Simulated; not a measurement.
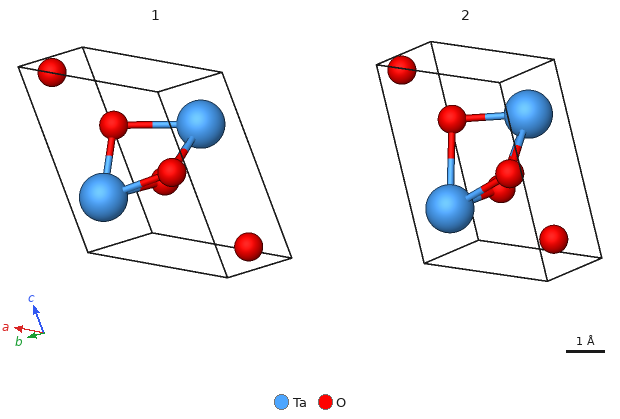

Two geometries of crystalline Ta2O5 (set up in C2), drawn at one scale. One is the start of a relaxation, the other its converged end. Style: ball-and-stick. Shown: the cell of the calculation, from a free direction.

The calculation used DFT, PAW plane waves, r2SCAN. (plane-wave cutoff 500 eV; k-point mesh 5 × 5 × 3; occupations fermi dirac; smearing width 0.1 eV; no spin polarisation; cell and atoms relaxed; force threshold 0.03 eV/Å; at most 40 steps)

Question: Which geometry has the lower energy?

Answer: Structure 1 is the relaxed one. The start goes back to a measured structure. Over 17 accepted moves (20 points after the start) the energy falls by 3.703 eV per cell of the calculation. Largest force component: 7.6 eV/Å at the start, 0.0029 eV/Å at the end. The pressure goes from 24.42 to 0.01 GPa. The line search rejected the trial step at point 9 of the run, counted from 0. At 2 points the geometry stayed and the basis and grid were re-selected for the new cell (energy shift of 23.2 meV per cell of the calculation at most each time). The largest moves relative to the cell, 0.56 Å, are those of O atoms. Largest moves by element: O 0.56 Å, Ta 0.32 Å. Cell: a = b 3.514 → 3.958 Å (+12.6 %), c 5.853 → 5.768 Å (−1.5 %), α 76.6° → 68.9°, β 76.6° → 68.9°, γ 83.9° → 80.8°. Volume +15.1 %. Some distances before and after: O–Ta 2.126 → 3.144 Å, O–Ta 2.434 → 2.050 Å, O–Ta 2.058 → 2.348 Å, O–Ta 2.222 → 1.991 Å. Near contacts open: O–Ta (2.13 → 3.14 Å). Among the angles between lasting bonds that change: Ta–O–Ta 105.9° → 123.4°, Ta–O–Ta 129.8° → 117.1°, Ta–O–Ta 105.9° → 95.8°. The space group stays C2 (No. 5). Cost: 5.4 min on 2 threads of AMD EPYC 7R43 64-Core Processor (Zen 3), on a shared host, peak memory 0.57 GiB.
